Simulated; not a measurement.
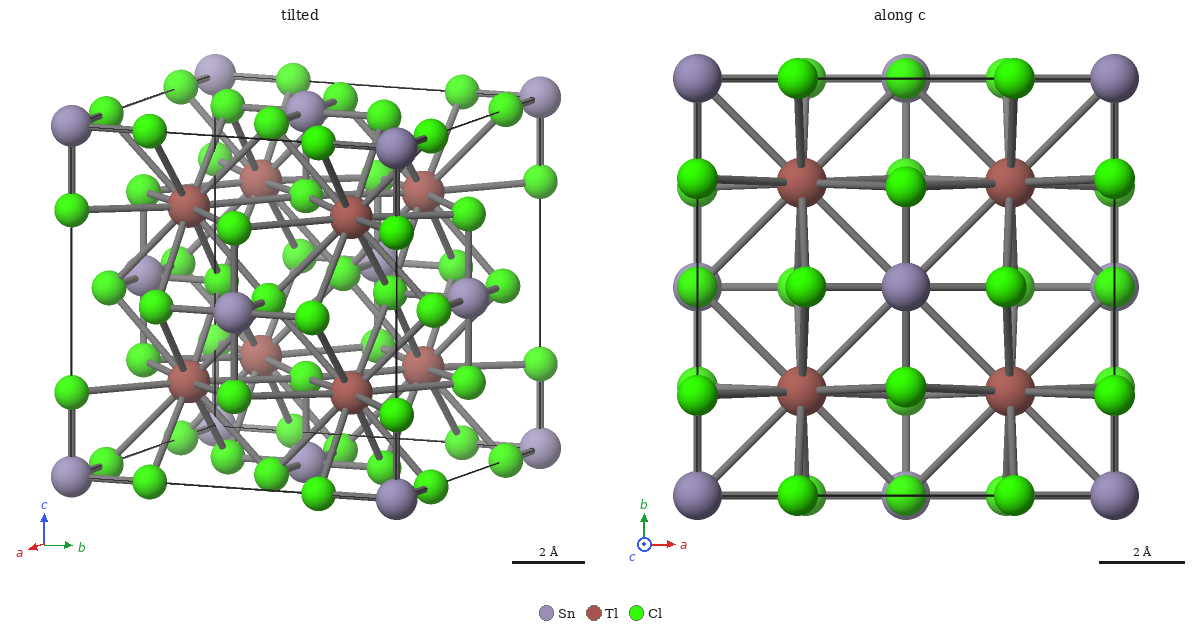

Ball-and-stick drawing of the structure, looking slightly off an axis and along the c axis. The conventional unit cell is outlined; an atom on or near a face, edge or corner is repeated at each equivalent position. Cell: a = 9.90 Å, b = 9.90 Å, c = 9.90 Å, α = 90.00°, β = 90.00°, γ = 90.00°.

The geometry is that of a structure as deposited in the Crystallography Open Database, scaled to 97.9 % of the listed volume, without relaxation. It went into a calculation with the program.

Question: Characterise what is shown.

Answer: Chemical formula Tl2SnCl6. The space group is Fm-3m (No. 225); the lattice is face-centred cubic. There are 36 atoms in the cell: 8 Tl, 4 Sn, 24 Cl. Each Sn is bonded to six Cl in an octahedral arrangement at about 2.4 Å. Around each Tl lie twelve Cl in a cuboctahedral arrangement at about 3.5 Å. Cl is linked to four Tl and one Sn in a distorted square pyramidal arrangement (about 3.5 Å to Tl, 2.4 Å to Sn). The bonds build a three-dimensional framework.

The calculation used an electronic-structure code, DFT, PAW plane waves, PBE, with a cutoff energy of 420 eV, k-points about 0.22 Å⁻¹ apart, cold smearing of 0.046 eV, no spin polarisation.

Question: How large a gap does the method give, if there is one?

Answer: An insulator at this level, with a gap of 3.04 eV on the k-mesh.

Question: What charge does Bader's analysis assign to each element?

Answer: Tl +0.79 e; Sn +2.06 e; Cl -0.61 e.

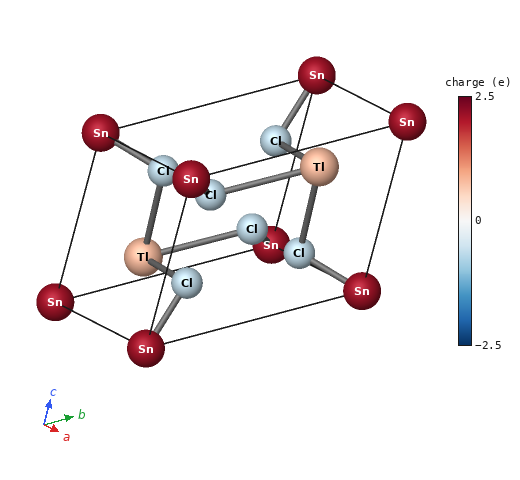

The atoms coloured by those charges. The run's cell of 9 atoms is drawn, so axes and origin can differ from the first picture.

Question: Does the calculation find this structure at rest?

Answer: No. The largest force is 1.11 eV/Å, on Cl. The pressure is 4.8 GPa, so the cell would expand.

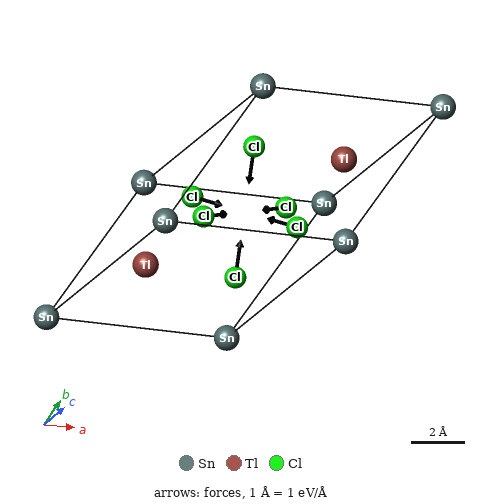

The forces as arrows. The run's cell of 9 atoms is drawn, so axes and origin can differ from the first picture.

The run behind this (9 atoms in its input) took 86 s on one thread (processor not recorded). The program was a development build.
